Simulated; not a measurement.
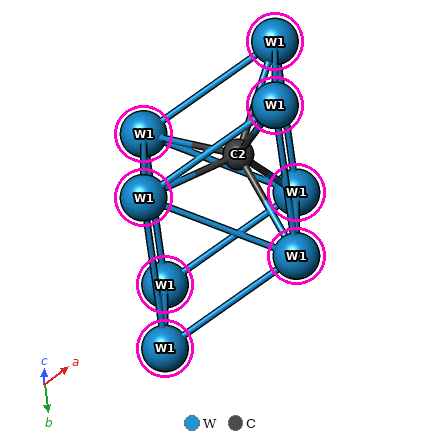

The system is WC (P-6m2, No. 187; 2 atoms in the cell); the picture shows the reference structure. Atom W1 is moved over a plane while all other atoms and the cell stay fixed (its periodic images move with it) (x along [1 0 0], y along [1 2 0], z along [0 0 1] of the conventional cell). Coordinates scanned: (1) shift of W1 along the Cartesian direction [1 1 0]; (2) shift of W1 along z. Grid: 5 × 5 points; 12 points were computed and 7 follow by symmetry. At 6 points there is no value. Points are written as (first, second). Energies: eV per cell, counted from the lowest grid point. The reference cell is the one listed in the database, not relaxed at this level. Level of theory: DFT PBE, scalar-relativistic, plane waves, PAW. Settings: cutoff 420 eV, k-mesh 18×18×16 in the order of the run's cell vectors, gaussian smearing 0.15 eV, no spin polarisation.

Its coordinates:

```xyz
2
Lattice="2.9005 0.0000 0.0000 -1.4503 2.5119 0.0000 0.0000 0.0000 2.8290" Properties=species:S:1:pos:R:3 pbc="T T T"
W     0.0000    0.0000    0.0000
C     1.4503    0.8373    1.4145
```

Range: shift of W1 along the Cartesian direction [1 1 0] from −0.30 to 0.30 Å; shift of W1 along z from −0.30 to 0.30 Å.

### What will the energy surface look like?

The lowest grid point is at (0.00 Å, 0.00 Å). The highest grid point, (0.30 Å, −0.30 Å), lies 1.72 eV above the lowest.

| second ↓, first → | −0.30 | −0.15 | 0.00 | 0.15 | 0.30 |
| --- | --- | --- | --- | --- | --- |
| 0.30 | 1.48 | 0.92 | 0.71 | 0.95 | 1.72 |
| 0.15 | 0.84 | – | 0.17 | – | – |
| 0.00 | 0.63 | 0.17 | 0.00 | 0.19 | 0.77 |
| −0.15 | 0.84 | – | 0.17 | – | – |
| −0.30 | 1.48 | 0.92 | 0.71 | 0.95 | 1.72 |

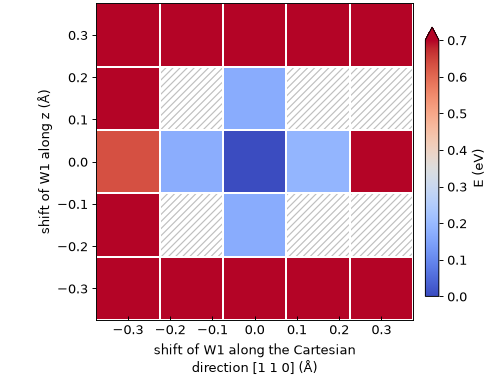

In the figure: one coloured cell a grid point, one colour for all values above the top of the scale, hatched blanks where no value was computed.
